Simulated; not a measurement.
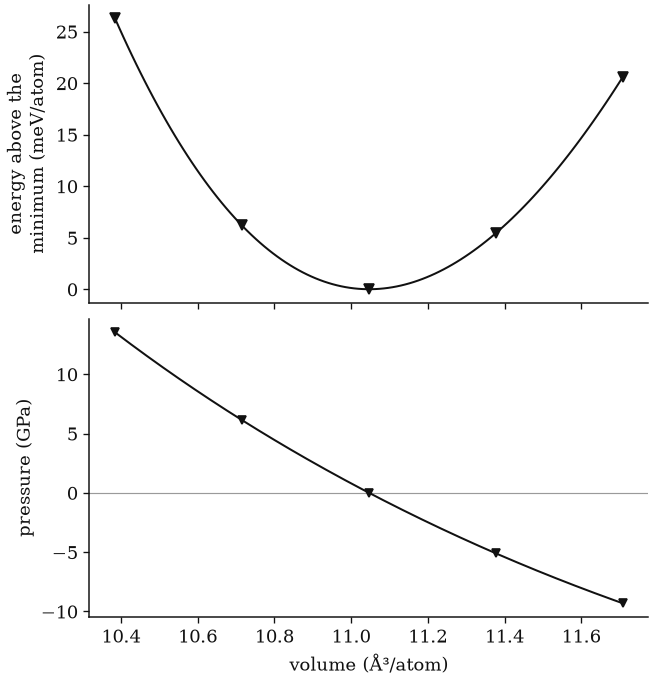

The plot gives the computed energy above the minimum and pressure against volume for SiNi₂, space group Pnma (No. 62).

The given structure:
```
CELL_PARAMETERS angstrom
5.02206 0.00000 0.00000
0.00000 3.72991 0.00000
0.00000 0.00000 7.07655
ATOMIC_POSITIONS crystal
Si 0.28678 0.75000 0.61471
Si 0.71322 0.25000 0.38529
Si 0.21322 0.25000 0.11471
Si 0.78678 0.75000 0.88529
Ni 0.95940 0.75000 0.20384
Ni 0.04060 0.25000 0.79616
Ni 0.54060 0.25000 0.70384
Ni 0.45940 0.75000 0.29616
Ni 0.83058 0.75000 0.56030
Ni 0.16942 0.25000 0.43970
Ni 0.66942 0.25000 0.06030
Ni 0.33058 0.75000 0.93970
```

Calculation: third-order Birch-Murnaghan fit to density functional energies at scaled volumes of the given relaxed cell, shape and atoms relaxed at each volume; energies count from the fitted minimum; plane waves with PAW datasets, Γ-centred k mesh. Level: PBE, no spin polarisation.

- wave cutoff: 420 eV
- k mesh: 8×10×6
- occupations: Gaussian
- smearing width: 0.1 eV

Q: What equilibrium volume and bulk modulus follow from the curve?

A: A third-order Birch–Murnaghan fit gives V0 = 11.05 Å³/atom, B0 = 187 GPa and B′ = 5.0.

Q: Read off the course of the pressure.

A: It falls from 13.54 GPa at volume 10.384 Å³/atom to −9.32 GPa at 11.709 Å³/atom, and changes sign near 11.05 Å³/atom.

Note: no spin polarisation, a magnetic state may lie lower.

The computed values:

```json
{"volume (Å³/atom)": "10.384", "energy above the minimum (meV/atom)": "26.3", "pressure (GPa)": "13.54"}
{"volume (Å³/atom)": "10.715", "energy above the minimum (meV/atom)": "6.2", "pressure (GPa)": "6.14"}
{"volume (Å³/atom)": "11.046", "energy above the minimum (meV/atom)": "0.0", "pressure (GPa)": "0.01"}
{"volume (Å³/atom)": "11.378", "energy above the minimum (meV/atom)": "5.5", "pressure (GPa)": "-5.11"}
{"volume (Å³/atom)": "11.709", "energy above the minimum (meV/atom)": "20.6", "pressure (GPa)": "-9.32"}
```

Wall-clock times with 12 atoms in the input, where recorded: PBE fixed-volume relaxation (2 runs), 3.4 to 8.1 min each on 2 to 4 threads; PBE cell relaxation, 7.5 min on 2 threads. They ran on Intel Xeon at 2.5 GHz (Skylake/Cascade Lake) or Intel Xeon at 2.7 GHz. Launch command of the longest: `dft run input.yaml --threads 2 --pin off --max-ram 5120MiB --backend cpu --events-out ev --progress --plain --runs-dir out`. Each time covers all that its run computed. The hosts were shared, so the times are rough. The program was a development build.
